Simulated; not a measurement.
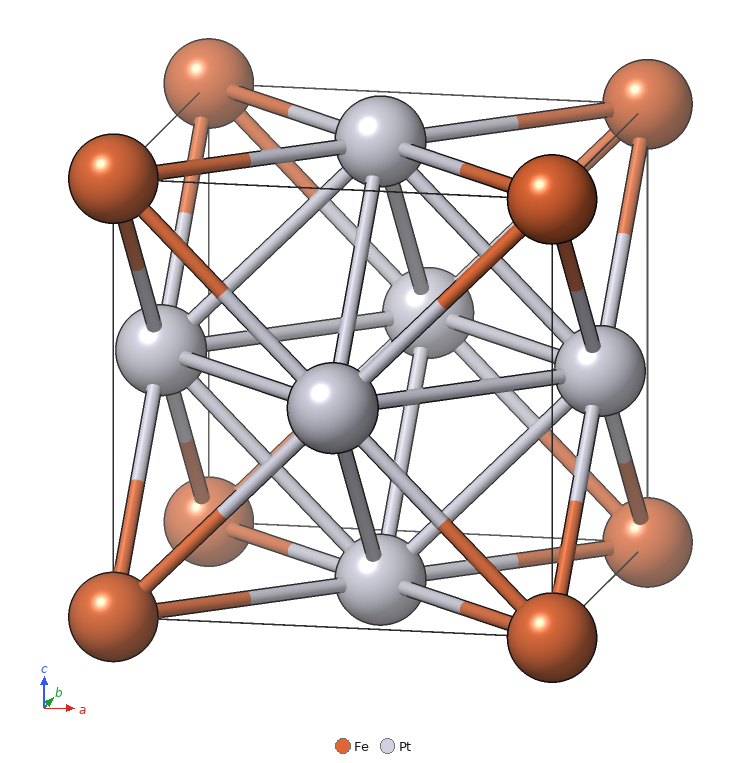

Ball-and-stick drawing of the structure, looking slightly off an axis. Atoms at the boundary of the conventional unit cell (the box) are drawn once for each face, edge or corner they touch. Cell: a = 3.675 Å, b = 3.675 Å, c = 3.675 Å, α = 90.00°, β = 90.00°, γ = 90.00°.

The structure is one of FePt₃. It is primitive cubic, space group Pm-3m (No. 221). In terms of structure types, this is Cu₃Au (L1₂) type. It has 4 atoms to the cell (1 Fe, 3 Pt). About every Fe there are twelve Pt in a cuboctahedral arrangement at about 2.6 Å. Each Pt atom is coordinated by eight Pt and four Fe in a cuboctahedral arrangement (about 2.6 Å to Pt, 2.6 Å to Fe). The bonds build a three-dimensional framework.

Provenance: a structure as deposited in the Crystallography Open Database. Earlier steps of the study may have refined or changed the cell and positions. It went into a calculation with the program.

At this level of theory the cell isn't at rest (compressed, at 53 GPa), so its distances can differ from those at equilibrium, the more so the softer the solid.

The PBEsol single point behind this (8 atoms in its input) took 39 s of wall time on one thread of AMD EPYC 9R45 (Zen 5), with a peak memory of 1.2 GiB. Launch command: `dft run input.yaml --threads 1 --pin off --max-ram 2560MiB --backend cpu --events-out ev --progress --plain --runs-dir out`. The host was shared with other jobs. The program was a development build.
